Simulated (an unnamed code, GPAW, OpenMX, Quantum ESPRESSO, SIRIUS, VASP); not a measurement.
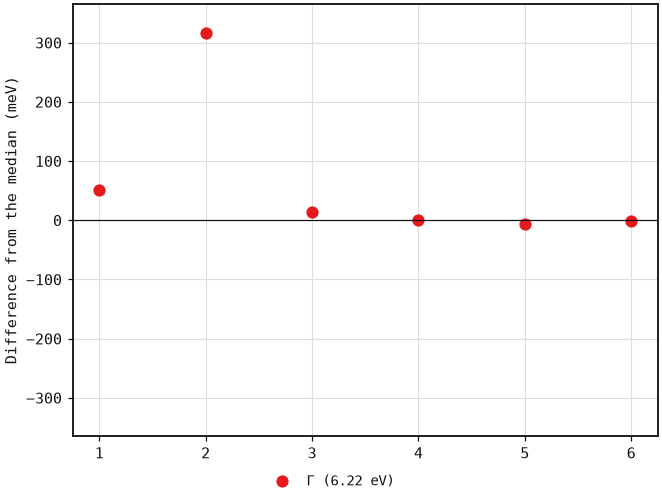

Lowest conduction level at Γ, counted from the valence-band top at Γ, for corundum-type Al2O3, space group R-3c, 10 atoms in the primitive cell; a = 4.760 Å, c = 12.996 Å (hexagonal axes). Six programs ran PBE (no spin polarisation, no spin-orbit coupling) on the same cell and 7×7×7 k mesh. The plot shows each result less the median of the plane-wave runs, which the legend gives. The cell is at 7 GPa in the unnamed code.

**The programs are the unnamed code, GPAW, OpenMX, Quantum ESPRESSO, SIRIUS and VASP. Which number lies farthest out, and which program is it likely to be?**

Number 2, off by +317 meV at Γ; it is OpenMX (local basis). The numbers: 1 SIRIUS; 2 OpenMX; 3 GPAW; 4 the unnamed code; 5 Quantum ESPRESSO; 6 VASP.

The plane-wave programs (unnamed code, GPAW, Quantum ESPRESSO, SIRIUS and VASP) agree within 58 meV at this point. OpenMX departs by +317 meV (at Γ).

```
         program         kind  valence electrons  Γ (eV)
          SIRIUS  plane waves                 48   6.268
          OpenMX  local basis                 48   6.534
            GPAW  plane waves                 48   6.230
         unnamed  plane waves                 48   6.217
Quantum ESPRESSO  plane waves                 48   6.211
            VASP  plane waves                 48   6.215
```

Settings. PseudoDojo 0.4.1 PBE standard (scalar relativistic), 1152 eV cutoff, Fermi-Dirac smearing of 0.05 eV (SIRIUS). OpenMX 2013 PBE set, Al7.0-s2p2d1, O6.0-s2p2d1, grid cutoff 400 Ry, Fermi-Dirac smearing of 0.05 eV (OpenMX 3.8.5). GPAW PAW data sets (gpaw-data 1.2.1), 800 eV cutoff, Fermi-Dirac smearing of 0.05 eV (GPAW). Unnamed-code PAW, 420 eV cutoff, Fermi-Dirac smearing of 0.05 eV (unnamed code). SSSP 1.3 efficiency PBE, 748 eV cutoff, Fermi-Dirac smearing of 0.05 eV (Quantum ESPRESSO 7.5). VASP PAW PBE potentials, release 64 (Al, O), 520 eV cutoff, Fermi-Dirac smearing of 0.05 eV (VASP).

LDA, GGA and most meta-GGA functionals understate gaps. OpenMX: the basis of atomic orbitals isn't converged, which shifts gaps and empty levels.

Cost of the runs:

- unnamed code: 2.3 s of wall time on 4 threads of an Arm Neoverse V2, started by `dft run input.yaml --threads 4 --pin off --max-ram 11264MiB --backend cpu --events-out ev --progress --plain --runs-dir out`.
- GPAW: started by `OMP_NUM_THREADS=1 python run.py`.
- OpenMX: started by `openmx Al2O3.dat -nt 1 > Al2O3.std`.
- Quantum ESPRESSO: started by `OMP_NUM_THREADS=1 pw.x -in pw.in > pw.out`.
- VASP: started by `mpirun -np 1 vasp_std > vasp.out`.

Each run was timed once on a host shared with other jobs, which can slow it. A run may also have computed things that aren't shown. The unnamed code was a development build.
